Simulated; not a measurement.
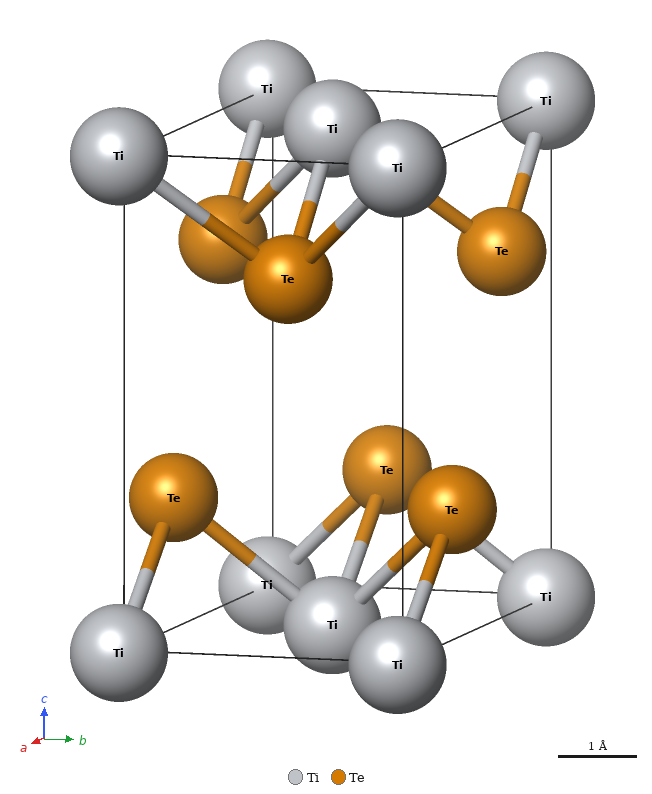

The crystal in a ball-and-stick representation, seen slightly off an axis. The lines enclose the conventional unit cell; boundary atoms appear with their images.

Cell constants: a = 6.54 Å, b = 3.78 Å, c = 6.50 Å, α = 90.00°, β = 90.00°, γ = 90.00°.

### Find the formula by counting the atoms in the cell.

TiTe$_{2}$. The cell holds 2 Ti, 4 Te, counting shared atoms by their share.

### What are the neighbours of Te?

Three Ti in a trigonal pyramidal arrangement at about 2.6 to 3.0 Å.

### What is the topology of the bonding, in broad terms?

The contacts within bonding distance build TiTe2 layers parallel to (001).

It goes back to a structure as deposited in the Crystallography Open Database. The cell was then strained or its atoms displaced on purpose. A calculation with the program used it as input.

At this level of theory the cell isn't at rest (forces up to 0.9 eV/Å), so its distances can differ from those at equilibrium, the more so the softer the solid.

Run time: the PBE single point behind this (3 atoms in its input) took 26 s (wall time) on one thread (processor not recorded). The command was `dft run input.yaml --threads 1 --pin off --max-ram 1331MiB --backend cpu --events-out ev --progress --plain --runs-dir out`. The program was a development build.
